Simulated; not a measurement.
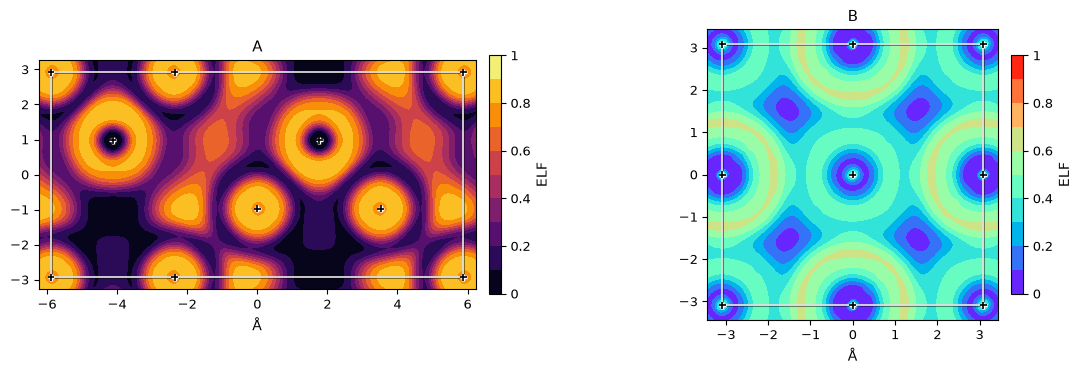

The ELF of 2 systems, each on a plane through atoms (crosses mark nuclei in the plane).

All numbers below come from Kohn-Sham DFT of a periodic cell, r2SCAN, built-in PAW.

System 1: Hf$_{2}$S, the (110) plane of the conventional cell. Space group P6₃/mmc; a cell that goes back to a database of computed crystals (as listed there, or changed since), not necessarily the ambient phase.

System 2: BiTe, the (001) plane of the conventional cell. Space group Fm-3m; computed pressure about 10 GPa in this cell.

```
Bi Te
1.0
     6.17208    0.00000    0.00000
     0.00000    6.17208    0.00000
     0.00000    0.00000    6.17208
Bi Te
4 4
Direct
  0.00000 0.00000 0.00000
  0.50000 0.50000 0.00000
  0.50000 0.00000 0.50000
  0.00000 0.50000 0.50000
  0.50000 0.00000 0.00000
  0.00000 0.50000 0.00000
  0.00000 0.00000 0.50000
  0.50000 0.50000 0.50000
```

Question: Which map belongs to which system?

Answer: Panel A is system 1, Hf$_{2}$S: the plane holds Hf and S. Hf–S (2.63 Å): the ELF peaks at about 0.85 in the valence shell of S, 0.8 Å from its nucleus, and is about 0.30 at the midpoint: no localised pair shows between them. Panel B is system 2, BiTe: the plane holds Bi and Te. Bi–Te (3.09 Å): the ELF peaks at about 0.60 in the valence shell of Te, 1.2 Å from its nucleus, and drops to about 0.40 between the two atoms.

Run times: of two timed runs behind this (r2SCAN cell relaxation; inputs of 2 to 6 atoms), the shorter took 4.7 s of wall time and the longer 2.8 min, on 2 threads of AMD EPYC 9R45 (Zen 5) or Arm Neoverse N1. Launch command: `dft run input.yaml --threads 2 --pin off --max-ram 5632MiB --backend cpu --events-out ev --progress --plain --runs-dir out`. The hosts were shared with other jobs. The program was a development build.
